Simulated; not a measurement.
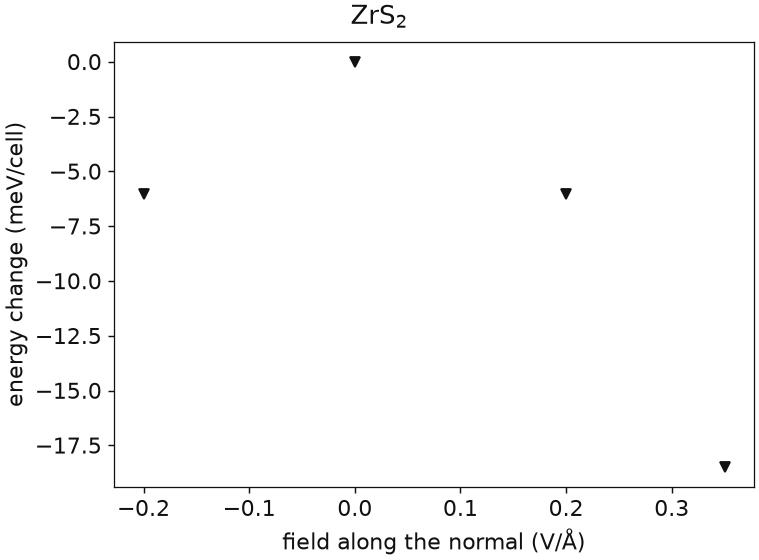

The picture above shows the energy change against field along the normal for ZrS₂ (a slab or sheet, periodic in two directions).

Starting cell:
```xyz
3
Lattice="3.6482 0.0000 0.0000 -1.8241 3.1594 0.0000 0.0000 0.0000 31.8428" Properties=species:S:1:pos:R:3 pbc="T T T"
S     1.8241    1.0531   14.4626
Zr    0.0000    0.0000   15.9214
S     0.0000    2.1063   17.3802
```

Computed with an electronic-structure code: a free-standing sheet in an external electric field along +c, atoms held, the sheet is isolated along c, plane waves with PAW datasets, Γ-centred k mesh. Level: PBE with D3(BJ), no spin polarisation.

```json
{"setting": "wave cutoff", "value": "420 eV"}
{"setting": "k mesh", "value": "12×12×1"}
{"setting": "occupations", "value": "Gaussian"}
{"setting": "smearing width", "value": "0.02 eV"}
{"setting": "cell kind", "value": "slab"}
{"setting": "boundary", "value": "isolated"}
```

The point at field along the normal 0.10 V/Å is left out of the plot. What does the calculation give there?

```
field along the normal (V/Å)  energy change (meV/cell)
                        0.10                     -1.51
```

Limits of the calculation: xc potential rough in thin density.

Timing: 4 timed runs behind this (PBE+D3(BJ) single point; inputs of 3 atoms) took 24 to 25 s of wall time each, on one thread of Arm Neoverse V1. Launch command: `dft run input.yaml --threads 1 --pin off --max-ram 2560MiB --backend cpu --events-out ev --progress --plain --runs-dir out`. The hosts were shared with other jobs. The program was a development build.
